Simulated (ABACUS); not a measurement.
**Electronic-structure run of LiH (part 1 of 2)**

LiH (Fm-3m, 2 atoms in the cell), computed with Kohn-Sham DFT of a periodic cell, BLYP, SSSP 1.3 efficiency PBE, no spin polarisation (ABACUS 3.10.1).

The structure derives from an entry of the Crystallography Open Database.

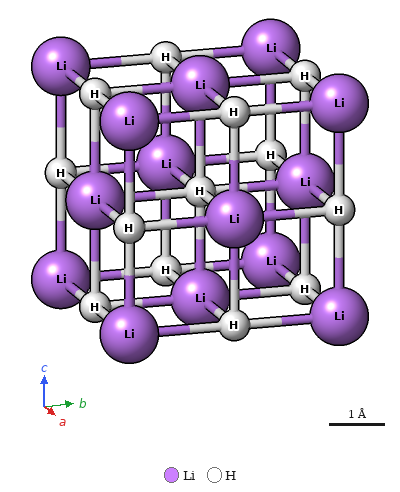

Fig. 1: The input geometry (ball-and-stick view of the cell 4 times as large as that of the calculation, set on its symmetry axes, seen slightly off an axis).

**Key numbers**

```tsv
quantity	value
outcome	converged
space group (tolerance 0.01 Å)	Fm-3m (225)
electrons treated	4
free energy	−213.6175 eV
Fermi energy of the self-consistent step	2.474 eV
gap on the k-point mesh	3.73 eV
pressure	−1.11 GPa
largest force (length of the vector)	under 0.001 eV/Å
hardware	4 threads of Intel Xeon @ 2.90GHz (Ice Lake), 16 GiB of memory available, shared host
```

**The input**
```python
"""ABACUS run from a structure file: ASE reads it, the script writes STRU, KPT and INPUT."""
import re
import subprocess
import spglib
from ase import Atoms
from ase.io import read
from ase.units import Bohr

atoms = read("LiH.cif")
cell, frac, numbers = spglib.standardize_cell((atoms.cell[:], atoms.get_scaled_positions(), atoms.numbers), to_primitive=True, symprec=1e-4)
atoms = Atoms(numbers=numbers, cell=cell, scaled_positions=frac, pbc=True)  # the primitive cell
atoms = atoms[(-atoms.numbers).argsort(kind="stable")]  # ABACUS lists atoms element by element
pseudo = {'Li': 'li_pbe_v1.4.uspp.F.UPF', 'H': 'H.pbe-rrkjus_psl.1.0.0.UPF'}
orbital = {}
magmoms = None
kmesh = [9, 9, 9]
params = {
    'suffix': 'LiH',
    'calculation': 'scf',
    'basis_type': 'pw',
    'pseudo_dir': './',
    'symmetry': 1,
    'dft_functional': 'GGA_X_B88+GGA_C_LYP',
    'ecutwfc': 55,
    'pseudo_rcut': 10,
    'nspin': 1,
    'nbands': 12,
    'ks_solver': 'dav',
    'smearing_method': 'fd',
    'smearing_sigma': 0.00367493,
    'scf_thr': 1e-08,
    'scf_nmax': 100,
    'mixing_type': 'broyden',
    'mixing_beta': 0.7,
    'cal_force': 1,
    'cal_stress': 1,
    'ecutrho': 440,
    'out_chg': 1,
    'kpar': 4,
}

symbols = atoms.get_chemical_symbols()
elements = list(dict.fromkeys(symbols))
lines = ["ATOMIC_SPECIES"] + [f"{e} {atoms.get_masses()[symbols.index(e)]:.4f} {pseudo[e]}" for e in elements]
if orbital:
    lines += ["", "NUMERICAL_ORBITAL"] + [orbital[e] for e in elements]
lines += ["", "LATTICE_CONSTANT", f"{1 / Bohr:.10f}", "", "LATTICE_VECTORS"]
lines += [" ".join(f"{x:.10f}" for x in v) for v in atoms.cell]
lines += ["", "ATOMIC_POSITIONS", "Direct"]
for e in elements:
    lines += ["", e, "0.0", str(symbols.count(e))]
    for i, p in enumerate(atoms.get_scaled_positions(wrap=False)):
        if symbols[i] == e:
            mag = "" if magmoms is None else " mag " + " ".join(str(x) for x in (magmoms[i] if isinstance(magmoms[i], list) else [magmoms[i]]))
            lines.append(" ".join(f"{x:.10f}" for x in p) + " 1 1 1" + mag)
open("STRU", "w").write("\n".join(lines) + "\n")
open("KPT", "w").write("K_POINTS\n0\nGamma\n%d %d %d 0 0 0\n" % tuple(kmesh))
open("INPUT", "w").write("INPUT_PARAMETERS\n" + "".join(f"{k:<20s}{v}\n" for k, v in params.items()))

done = subprocess.run(['mpirun', '-np', '4', 'abacus'])
if done.returncode:
    raise SystemExit(done.returncode)
log = open("OUT.LiH/running_scf.log").read()
print("final energy (eV):", re.findall(r"FINAL_ETOT_IS (\S+)", log))
```

**File LiH.cif**
```
data_LiH
_cell_length_a 4.07350000
_cell_length_b 4.07350000
_cell_length_c 4.07350000
_cell_angle_alpha 90.00000000
_cell_angle_beta 90.00000000
_cell_angle_gamma 90.00000000
_space_group_name_H-M_alt 'Fm-3m'
_space_group_name_Hall '-F 4 2 3'
_space_group_IT_number 225
loop_
_space_group_symop_operation_xyz
'x,y,z'
'-x,-y,-z'
'-y,x,z'
'y,-x,-z'
'-x,-y,z'
'x,y,-z'
'y,-x,z'
'-y,x,-z'
'x,-y,-z'
'-x,y,z'
'-y,-x,-z'
'y,x,z'
'-x,y,-z'
'x,-y,z'
'y,x,-z'
'-y,-x,z'
'z,x,y'
'-z,-x,-y'
'z,-y,x'
'-z,y,-x'
'z,-x,-y'
'-z,x,y'
'z,y,-x'
'-z,-y,x'
'-z,x,-y'
'z,-x,y'
'-z,-y,-x'
'z,y,x'
'-z,-x,y'
'z,x,-y'
'-z,y,x'
'z,-y,-x'
'y,z,x'
'-y,-z,-x'
'x,z,-y'
'-x,-z,y'
'-y,z,-x'
'y,-z,x'
'-x,z,y'
'x,-z,-y'
'-y,-z,x'
'y,z,-x'
'-x,-z,-y'
'x,z,y'
'y,-z,-x'
'-y,z,x'
'x,-z,y'
'-x,z,-y'
'x,y+1/2,z+1/2'
'-x,-y+1/2,-z+1/2'
'-y,x+1/2,z+1/2'
'y,-x+1/2,-z+1/2'
'-x,-y+1/2,z+1/2'
'x,y+1/2,-z+1/2'
'y,-x+1/2,z+1/2'
'-y,x+1/2,-z+1/2'
'x,-y+1/2,-z+1/2'
'-x,y+1/2,z+1/2'
'-y,-x+1/2,-z+1/2'
'y,x+1/2,z+1/2'
'-x,y+1/2,-z+1/2'
'x,-y+1/2,z+1/2'
'y,x+1/2,-z+1/2'
'-y,-x+1/2,z+1/2'
'z,x+1/2,y+1/2'
'-z,-x+1/2,-y+1/2'
'z,-y+1/2,x+1/2'
'-z,y+1/2,-x+1/2'
'z,-x+1/2,-y+1/2'
'-z,x+1/2,y+1/2'
'z,y+1/2,-x+1/2'
'-z,-y+1/2,x+1/2'
'-z,x+1/2,-y+1/2'
'z,-x+1/2,y+1/2'
'-z,-y+1/2,-x+1/2'
'z,y+1/2,x+1/2'
'-z,-x+1/2,y+1/2'
'z,x+1/2,-y+1/2'
'-z,y+1/2,x+1/2'
'z,-y+1/2,-x+1/2'
'y,z+1/2,x+1/2'
'-y,-z+1/2,-x+1/2'
'x,z+1/2,-y+1/2'
'-x,-z+1/2,y+1/2'
'-y,z+1/2,-x+1/2'
'y,-z+1/2,x+1/2'
'-x,z+1/2,y+1/2'
'x,-z+1/2,-y+1/2'
'-y,-z+1/2,x+1/2'
'y,z+1/2,-x+1/2'
'-x,-z+1/2,-y+1/2'
'x,z+1/2,y+1/2'
'y,-z+1/2,-x+1/2'
'-y,z+1/2,x+1/2'
'x,-z+1/2,y+1/2'
'-x,z+1/2,-y+1/2'
'x+1/2,y,z+1/2'
'-x+1/2,-y,-z+1/2'
'-y+1/2,x,z+1/2'
'y+1/2,-x,-z+1/2'
'-x+1/2,-y,z+1/2'
'x+1/2,y,-z+1/2'
'y+1/2,-x,z+1/2'
'-y+1/2,x,-z+1/2'
'x+1/2,-y,-z+1/2'
'-x+1/2,y,z+1/2'
'-y+1/2,-x,-z+1/2'
'y+1/2,x,z+1/2'
'-x+1/2,y,-z+1/2'
'x+1/2,-y,z+1/2'
'y+1/2,x,-z+1/2'
'-y+1/2,-x,z+1/2'
'z+1/2,x,y+1/2'
'-z+1/2,-x,-y+1/2'
'z+1/2,-y,x+1/2'
'-z+1/2,y,-x+1/2'
'z+1/2,-x,-y+1/2'
'-z+1/2,x,y+1/2'
'z+1/2,y,-x+1/2'
'-z+1/2,-y,x+1/2'
'-z+1/2,x,-y+1/2'
'z+1/2,-x,y+1/2'
'-z+1/2,-y,-x+1/2'
'z+1/2,y,x+1/2'
'-z+1/2,-x,y+1/2'
'z+1/2,x,-y+1/2'
'-z+1/2,y,x+1/2'
'z+1/2,-y,-x+1/2'
'y+1/2,z,x+1/2'
'-y+1/2,-z,-x+1/2'
'x+1/2,z,-y+1/2'
'-x+1/2,-z,y+1/2'
'-y+1/2,z,-x+1/2'
'y+1/2,-z,x+1/2'
'-x+1/2,z,y+1/2'
'x+1/2,-z,-y+1/2'
'-y+1/2,-z,x+1/2'
'y+1/2,z,-x+1/2'
'-x+1/2,-z,-y+1/2'
'x+1/2,z,y+1/2'
'y+1/2,-z,-x+1/2'
'-y+1/2,z,x+1/2'
'x+1/2,-z,y+1/2'
'-x+1/2,z,-y+1/2'
'x+1/2,y+1/2,z'
'-x+1/2,-y+1/2,-z'
'-y+1/2,x+1/2,z'
'y+1/2,-x+1/2,-z'
'-x+1/2,-y+1/2,z'
'x+1/2,y+1/2,-z'
'y+1/2,-x+1/2,z'
'-y+1/2,x+1/2,-z'
'x+1/2,-y+1/2,-z'
'-x+1/2,y+1/2,z'
'-y+1/2,-x+1/2,-z'
'y+1/2,x+1/2,z'
'-x+1/2,y+1/2,-z'
'x+1/2,-y+1/2,z'
'y+1/2,x+1/2,-z'
'-y+1/2,-x+1/2,z'
'z+1/2,x+1/2,y'
'-z+1/2,-x+1/2,-y'
'z+1/2,-y+1/2,x'
'-z+1/2,y+1/2,-x'
'z+1/2,-x+1/2,-y'
'-z+1/2,x+1/2,y'
'z+1/2,y+1/2,-x'
'-z+1/2,-y+1/2,x'
'-z+1/2,x+1/2,-y'
'z+1/2,-x+1/2,y'
'-z+1/2,-y+1/2,-x'
'z+1/2,y+1/2,x'
'-z+1/2,-x+1/2,y'
'z+1/2,x+1/2,-y'
'-z+1/2,y+1/2,x'
'z+1/2,-y+1/2,-x'
'y+1/2,z+1/2,x'
'-y+1/2,-z+1/2,-x'
'x+1/2,z+1/2,-y'
'-x+1/2,-z+1/2,y'
'-y+1/2,z+1/2,-x'
'y+1/2,-z+1/2,x'
'-x+1/2,z+1/2,y'
'x+1/2,-z+1/2,-y'
'-y+1/2,-z+1/2,x'
'y+1/2,z+1/2,-x'
'-x+1/2,-z+1/2,-y'
'x+1/2,z+1/2,y'
'y+1/2,-z+1/2,-x'
'-y+1/2,z+1/2,x'
'x+1/2,-z+1/2,y'
'-x+1/2,z+1/2,-y'
loop_
_atom_site_label
_atom_site_type_symbol
_atom_site_symmetry_multiplicity
_atom_site_Wyckoff_symbol
_atom_site_fract_x
_atom_site_fract_y
_atom_site_fract_z
_atom_site_occupancy
Li1 Li 4 a 0.0000000000 0.0000000000 0.0000000000 1
H1 H 4 b 0.5000000000 0.0000000000 0.0000000000 1
```

**File INPUT**
```
INPUT_PARAMETERS
suffix              LiH
calculation         scf
basis_type          pw
pseudo_dir          ./
symmetry            1
dft_functional      GGA_X_B88+GGA_C_LYP
ecutwfc             55
pseudo_rcut         10
nspin               1
nbands              12
ks_solver           dav
smearing_method     fd
smearing_sigma      0.00367493
scf_thr             1e-08
scf_nmax            100
mixing_type         broyden
mixing_beta         0.7
cal_force           1
cal_stress          1
ecutrho             440
out_chg             1
kpar                4
```

**File STRU**
```
ATOMIC_SPECIES
Li 6.9400 li_pbe_v1.4.uspp.F.UPF
H 1.0080 H.pbe-rrkjus_psl.1.0.0.UPF

LATTICE_CONSTANT
1.8897261258

LATTICE_VECTORS
0.0000000000 2.0367500000 2.0367500000
2.0367500000 0.0000000000 2.0367500000
2.0367500000 2.0367500000 0.0000000000

ATOMIC_POSITIONS
Direct

Li
0.0
1
0.0000000000 0.0000000000 -0.0000000000 1 1 1

H
0.0
1
0.5000000000 0.5000000000 0.5000000000 1 1 1
```

**File KPT**
```
K_POINTS
0
Gamma
9 9 9 0 0 0
```

Command:
```bash
OMP_NUM_THREADS=1 python run_abacus.py > log
```

**The program's output**
```
ABACUS v3.10.1

               Atomic-orbital Based Ab-initio Computation at UStc

 ------------------------------------------------------------------------------------

 READING GENERAL INFORMATION
                           global_out_dir = OUT.LiH/
                           global_in_card = INPUT
                               pseudo_dir = ./
                              orbital_dir =
                                    DSIZE = 4
                                    GSIZE = 1

 READING UNITCELL INFORMATION
                                    ntype = 2
                  lattice constant (Bohr) = 1.88973
              lattice constant (Angstrom) = 1

 READING ATOM TYPE 1
                               atom label = Li
                      L=0, number of zeta = 1
                      L=1, number of zeta = 1
                      L=2, number of zeta = 1
             number of atom for this type = 1

 READING ATOM TYPE 2
                               atom label = H
                      L=0, number of zeta = 1
                      L=1, number of zeta = 1
                      L=2, number of zeta = 1
             number of atom for this type = 1

                        TOTAL ATOM NUMBER = 2
DIRECT COORDINATES
    atom                   x                   y                   z     mag                  vx                  vy                  vz
taud_Li1            0.0000000000        0.0000000000        0.0000000000  0.0000        0.0000000000        0.0000000000        0.0000000000
taud_H1            0.5000000000        0.5000000000        0.5000000000  0.0000        0.0000000000        0.0000000000        0.0000000000

                          Volume (Bohr^3) = 114.035
                             Volume (A^3) = 16.8983

 Lattice vectors: (Cartesian coordinate: in unit of a_0)
                   +0            +2.03675            +2.03675
             +2.03675                  +0            +2.03675
             +2.03675            +2.03675                  +0
 Reciprocal vectors: (Cartesian coordinate: in unit of 2 pi/a_0)
            -0.245489           +0.245489           +0.245489
            +0.245489           -0.245489           +0.245489
            +0.245489           +0.245489           -0.245489
 The esolver type has been set to : ksdft_pw

                PAO radial cut off (Bohr) = 10

 Read in pseudopotential file is li_pbe_v1.4.uspp.F.UPF
                     pseudopotential type = US
          exchange-correlation functional = PBE
                 nonlocal core correction = 0
                        valence electrons = 3
                                     lmax = 1
                           number of zeta = 3
                     number of projectors = 5
                           L of projector = 0
                           L of projector = 0
                           L of projector = 0
                           L of projector = 1
                           L of projector = 1
 XC functional updated to : GGA_X_B88+GGA_C_LYP
          exchange-correlation functional = GGA_X_B88+GGA_C_LYP
                PAO radial cut off (Bohr) = 10

 Read in pseudopotential file is H.pbe-rrkjus_psl.1.0.0.UPF
                     pseudopotential type = USPP
          exchange-correlation functional = PBE
                 nonlocal core correction = 0
                        valence electrons = 1
                                     lmax = 1
                           number of zeta = 1
                     number of projectors = 2
                           L of projector = 0
                           L of projector = 0
 XC functional updated to : GGA_X_B88+GGA_C_LYP
          exchange-correlation functional = GGA_X_B88+GGA_C_LYP
     initial pseudo atomic orbital number = 6

 SETUP THE ELECTRONS NUMBER
            electron number of element Li = 3
      total electron number of element Li = 3
             electron number of element H = 1
       total electron number of element H = 1
            AUTOSET number of electrons:  = 4
                           occupied bands = 2
                                   NBANDS = 12
                                   NLOCAL = 18

%%%%%%%%%%%%%%%%%%%%%%%%%%%%%%%%%%%%%%%%%%%%%%%%%%%%%%%%%%%%%%%%%%%%%%%%%%%%%%%%%%%%%%%%%%%%%%%%%%%%%%%%%%
 Warning: the number of valence electrons in pseudopotential > 1 for Li: [He] 2s1
 Pseudopotentials with additional electrons can yield (more) accurate outcomes, but may be less efficient.
 If you're confident that your chosen pseudopotential is appropriate, you can safely ignore this warning.
%%%%%%%%%%%%%%%%%%%%%%%%%%%%%%%%%%%%%%%%%%%%%%%%%%%%%%%%%%%%%%%%%%%%%%%%%%%%%%%%%%%%%%%%%%%%%%%%%%%%%%%%%%

 SETUP THE PLANE WAVE BASIS
 energy cutoff for charge/potential (unit:Ry) = 220
            fft grid for charge/potential = [ 25, 25, 25 ]
                        fft grid division = [ 1, 1, 1 ]
        big fft grid for charge/potential = [ 40, 40, 40 ]
                                     nbxx = 64000
                                     nrxx = 15625

 SETUP PLANE WAVES FOR CHARGE/POTENTIAL
                    number of plane waves = 6231
                         number of sticks = 439

 PARALLEL PW FOR CHARGE/POTENTIAL
     PROC   COLUMNS(POT)             PW
        1            439           6231
 --------------- sum -------------------
        1            439           6231
                            number of |g| = 112
                                  max |g| = 19.7669
                                  min |g| = 0
```
